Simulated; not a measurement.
**A series of single points on Ti$_{3}$Al**

System: Ti$_{3}$Al (Pm, 4 atoms in the cell).
Method: DFT PBE, scalar-relativistic, plane waves, PAW, PAW set soft_1, no spin polarisation.

The 5 runs differ only in the geometry, by a strain of the cell at fixed fractional positions. Against run 3, the strain is εxx = η and εyy = η. The structure derives from a Materials Project entry.

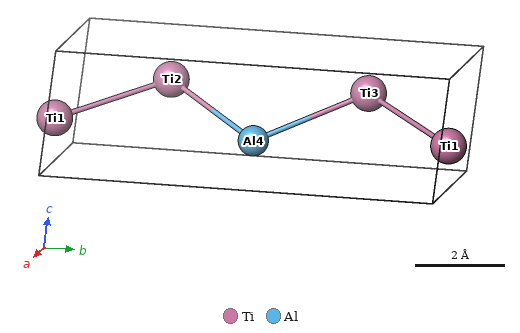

Figure 1. The structure of run 3 (ball-and-stick view of the cell of the calculation, set on other vectors, seen slightly off an axis; atoms are numbered from 1 in the order of the input). An atom can appear more than once, as a periodic image.

**Input of run 3**
```yaml
crystal:
  lattice:
    - [2.9297375378, 0.0, 0.0]
    - [-1.4648687689, 2.5372271341, 0.0]
    - [0.0, 0.0, 9.2315308735]
  atoms:
    - { symbol: Ti, position: [0.6089823186, 0.3333333333, 0.0] }
    - { symbol: Ti, position: [0.3515464638, 0.6666666667, 0.75045757] }
    - { symbol: Ti, position: [0.3515464638, 0.6666666667, 0.24954243] }
    - { symbol: Al, position: [0.7043798927, 0.3333333333, 0.5] }
basis:
  ecutwfc: 520.0
kpoints:
  mp_grid: { grid: [15, 15, 6] }
hamiltonian:
  xc: pbe
  pseudopotentials: { kind: paw, paw: { folder: soft_1 } }
scf:
  occupations: { method: gaussian, width: 0.15 }
output:
  forces: true
  stress: true
  eigenvalues: true
```

Command:
```bash
dft run input.yaml --threads 2 --pin off --max-ram 4096MiB --backend cpu --events-out ev --progress --plain --runs-dir out
```

Lattice vectors (Å) and fractional positions of run 3:
```
   2.929738    0.000000    0.000000
  -1.464869    2.537227    0.000000
   0.000000    0.000000    9.231531
Ti  0.608982  0.333333  0.000000
Ti  0.351546  0.666667  0.750458
Ti  0.351546  0.666667  0.249542
Al  0.704380  0.333333  0.500000
```

Run 4 differs from it as follows:
```diff
-    - [2.9297375378, 0.0, 0.0]
-    - [-1.4648687689, 2.5372271341, 0.0]
+    - [2.9883322885, 0.0, 0.0]
+    - [-1.4941661443, 2.5879716768, 0.0]
```

**Results, with one run withheld**

```csv
run,strain parameter η (%),"free energy per atom, from the lowest run given (meV)",pressure (GPa)
1,−4.0000,45.88,9.91
2,−2.0000,10.72,4.53
3,0.0000,0.00,−0.05
4,2.0000,?,?
5,4.0000,41.26,−7.12
```

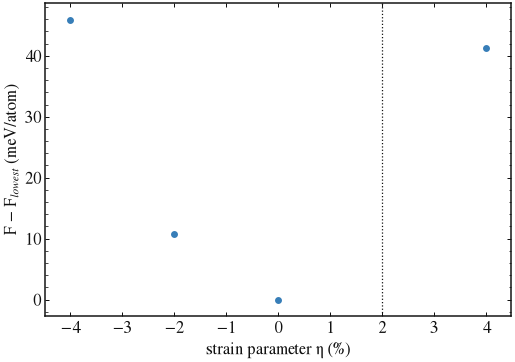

Figure 2. Free energy per atom of the runs given; the dotted line marks run 4.

Estimate the energy of run 4 from the others.

A quadratic polynomial in the coordinate, fitted to the 4 runs given, misses them by at most 0.77 meV per atom. With x = η + 0.5000, it reads F = 0.37366 − 3.2825 x + 2.7533 x² (meV per atom). At run 4 it gives 9.38 meV per atom, and the run itself gives 11.07. The fit has its minimum at η = 0.0961 %. The fit misses that run by 1.69 meV per atom.

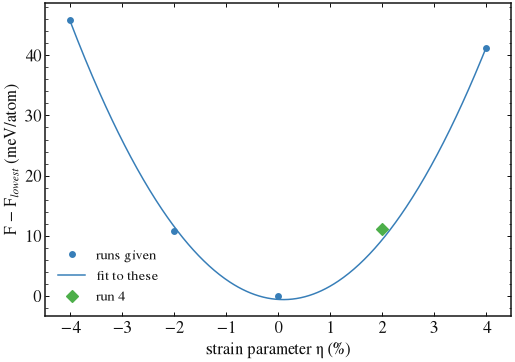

Figure 3. The fit and the withheld run.

**Output, shortened to warnings, some set-up lines, iterations and results (run 4)**
```
Basis set: ecut = 520 eV, 1967 PW (Γ), exchange–correlation on 48×48×144 points (8 copies of the dense FFT grid, shifted against one another)
Symmetry: 2 space group operations
k-points: 452 of 1350 (time reversal used)
Initial density: superposition of atomic densities (chi_scale 0.1, normalization cell, long waves kept (reshape's long-wave potential 0.04 eV rms))
[...]
SCF iter   1: F=—  HF=-8037.829943 eV  |F-HF|=—  |Δ(HF+E_count)|=         —  Δρ=5.12e-2  dr2=5.32e0  ethr=3.10e-3  ⟨swp⟩=4.7  Hψ=39541  notcnv=0
SCF iter   2: F=—  HF=-8037.242659 eV  |F-HF|=—  |Δ(HF+E_count)|=   5.87e-1  Δρ=2.42e-2  dr2=1.75e0  ethr=3.10e-3  ⟨swp⟩=2.1  Hψ=19092  notcnv=0  defer=10
SCF iter   3: F=—  HF=-8036.991056 eV  |F-HF|=—  |Δ(HF+E_count)|=   2.52e-1  Δρ=5.99e-3  dr2=1.33e-1  ethr=3.10e-3  ⟨swp⟩=2.0  Hψ=15270  notcnv=0  defer=10
SCF iter   4: F=—  HF=-8036.970272 eV  |F-HF|=—  |Δ(HF+E_count)|=   2.08e-2  Δρ=1.21e-3  dr2=3.35e-3  ethr=3.40e-4  ⟨swp⟩=1.4  Hψ=15005  notcnv=0  defer=2
SCF iter   5: F=—  HF=-8036.970242 eV  |F-HF|=—  |Δ(HF+E_count)|=   2.99e-5  Δρ=3.68e-4  dr2=3.36e-4  ethr=8.58e-6  ⟨swp⟩=2.0  Hψ=14219  notcnv=0  defer=2
SCF iter   6: F=—  HF=-8036.970212 eV  |F-HF|=—  |Δ(HF+E_count)|=   2.95e-5  Δρ=1.01e-4  dr2=1.69e-5  ethr=8.61e-7  ⟨swp⟩=1.4  Hψ=11197  notcnv=0  defer=2
SCF iter   7: F=—  HF=-8036.970197 eV  |F-HF|=—  |Δ(HF+E_count)|=   1.53e-5  Δρ=2.25e-5  dr2=4.69e-7  ethr=4.34e-8  ⟨swp⟩=2.0  Hψ=13255  notcnv=0  defer=2
SCF iter   8: F=-8036.970197 eV  HF=-8036.970197 eV  |F-HF|=2.85e-8  |Δ(HF+E_count)|=   6.59e-8  Δρ=4.67e-6  dr2=3.51e-8  ethr=2.56e-10  ⟨swp⟩=5.5  Hψ=44615  notcnv=0
SCF 1 converged in 8 iterations: F = -8036.970197 eV  dr2 = 3.51e-8
SCF converged after 8 iterations
Free energy (F): -8036.970197 eV
Harris-Foulkes:  -8036.970197 eV  (|F-HF|=2.85e-8)
Internal energy: -8036.926650 eV  (E = F + TS)
E sigma→0 (E₀):  -8036.948424 eV
Entropy (-TS):   -0.043547 eV (-10.887 meV/atom)
Fermi energy:    11.138511 eV
--- Per-component energies (eV) ---
  E_band       = -527.772468
  E_kinetic    = 860.915166
  E_local      = -3725.225313  (includes V_loc(G=0)·N_el)
  E_nonlocal   = 191.009029
  E_hartree    = 1566.351438
  E_xc         = -384.720120
  E_vxc        = -463.578445  (∫ρ·V_xc dr)
  E_paw        = -3595.087768  (= ΣΔE_a)
  E_vpaw       = -523.592876  (= ΣTr[D̂ρ^β])
  E_aug_tail   = -0.000084  (compensation charges beyond the density's cutoff)
  E_ewald      = -2950.168997
  E_smearing   = -0.043547  (= −TS)
  E_closure    = -0.000000  (closes the sum)
  Σ components = -8036.970197   (vs F -8036.970197, Δ=0.00e0)
--- Forces (eV/Å), atoms counted from 1 ---
  atom   1  Ti     0.33094175    -0.04010767     0.00000000
  atom   2  Ti    -0.11129219     0.02642316     0.04525779
  atom   3  Ti    -0.11129219     0.02642316    -0.04525779
  atom   4  Al    -0.10835535    -0.01273806     0.00000000
  max |Σ_I F_I| component: 2.02e-6 eV/Å
--- Stress (GPa, compression-positive) ---
       -4.700197      -1.217337       0.000000
       -1.217337      -4.949735       0.000000
        0.000000       0.000000      -2.090969
  P = ⅓ Tr σ = -3.9136 GPa (-39.136 kbar)
```

Run times: 5 timed runs behind this (PBE single point; inputs of 4 atoms) needed 72 to 81 s of wall time each (median 76 s), on 2 threads of Arm Neoverse N1. The hosts were shared with other jobs. The program was a development build.
